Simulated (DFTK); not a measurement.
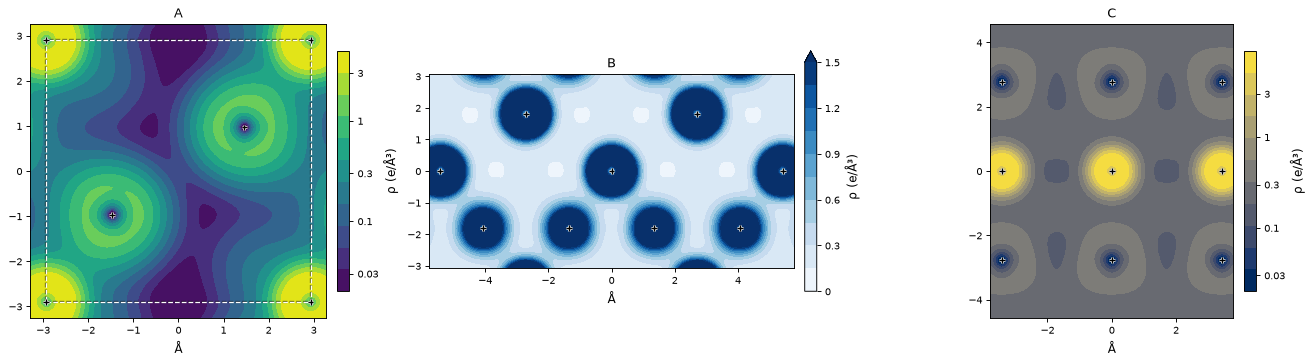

The valence charge density (pseudo) of 3 systems, each on a plane through atoms (crosses mark nuclei in the plane).

Computed with Kohn-Sham DFT of a periodic cell, PBEsol, dojo.nc.sr.PBEsol.v0_4_1.standard.upf in DFTK 0.8.2.

System 1: HfN, the (110) plane of the conventional cell. Space group P6₃/mmc; a cell that goes back to a database of computed crystals (as listed there, or changed since), not necessarily the ambient phase; computed pressure about −3 GPa in this cell.

System 2: TaS2, the (110) plane of the conventional cell. Space group P-3m1; not relaxed (largest force 1.0 eV/Å); computed pressure about 4 GPa in this cell.

```yaml
crystal:
  lattice:
    - [3.35000, 0.00000, 0.00000]
    - [-1.67500, 2.90119, 0.00000]
    - [0.00000, 0.00000, 5.86000]
  atoms:
    - { symbol: Ta, position: [0.00000, 0.00000, 0.00000] }
    - { symbol: S, position: [0.66667, 0.33333, 0.75000] }
    - { symbol: S, position: [0.33333, 0.66667, 0.25000] }
```

System 3: TiSi2, the (100) plane of the conventional cell. Space group Immm; a cell that goes back to a database of computed crystals (as listed there, or changed since), not necessarily the ambient phase; computed pressure about −4 GPa in this cell.

**Match each panel to its system.**

Panel A is system 2, TaS2: the plane holds Ta and S. Ta–S (2.43 Å): the density is about 0.56 e/Å³ at the midpoint. Panel B is system 1, HfN: the plane holds Hf and N. Hf–N (2.26 Å): ρ is about 0.48 e/Å³ halfway. Panel C is system 3, TiSi2: the plane holds Ti and Si. Ti–Si (2.78 Å): ρ is about 0.26 e/Å³ halfway.

Time and hardware: 3 timed runs behind this (PBEsol single point; inputs of 3 to 4 atoms) took 3.2 to 36 min of wall time each, on one thread of various AMD EPYC and Intel Xeon processors. Launch command: `julia --threads=1 run.jl`. The hosts were shared with other jobs, which can slow a run.
